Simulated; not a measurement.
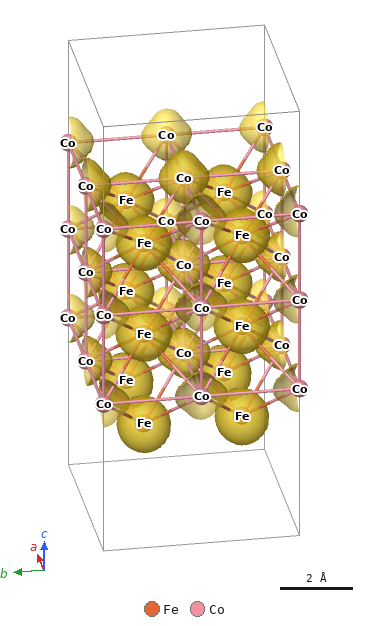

FeCo (slab). Isosurfaces of the magnetisation density (up minus down) at +0.3 (yellow) and −0.3 e/Å³ (cyan), seen at an oblique angle. Sticks mark near contacts.

Relaxed with some atoms or directions held in place (force components of up to 0.5 eV/Å remain); spin-polarised.

Theory: DFT PBEsol, scalar-relativistic, plane waves, PAW.

The density is the valence pseudo-density of a PAW calculation; it isn't the true density close to the nuclei.

```xyz
6
Lattice="2.8004 0.0000 0.0000 0.0000 2.8004 0.0000 0.0000 0.0000 24.0010" Properties=species:S:1:pos:R:3 pbc="T T T"
Fe    1.4002    1.4002    8.5000
Co    0.0000    0.0000    9.9002
Fe    1.4002    1.4002   11.3004
Co    0.0000    0.0000   12.6742
Fe    1.4002    1.4002   14.1397
Co    0.0000    0.0000   15.3789
```

**Where is the spin, and how is it ordered?**

The largest spin moments sit on Fe: +2.9 μB, +2.7 μB and +2.6 μB; Co: +1.8 μB (×3) in one cell of 6 atoms: parallel moments (a ferromagnetic arrangement) in this solution. The cell of the calculation (6 atoms) carries 13.7 μB of net spin moment. Only one sign reaches the isovalue.

Time and hardware: a run of the PBEsol relaxation behind this (6 atoms in its input) needed 2.6 min of wall time on 2 threads of Intel Xeon Platinum 8259CL (Skylake/Cascade Lake), with a peak memory of 0.79 GiB. The host was shared, so the time is rough. The program was a development build.
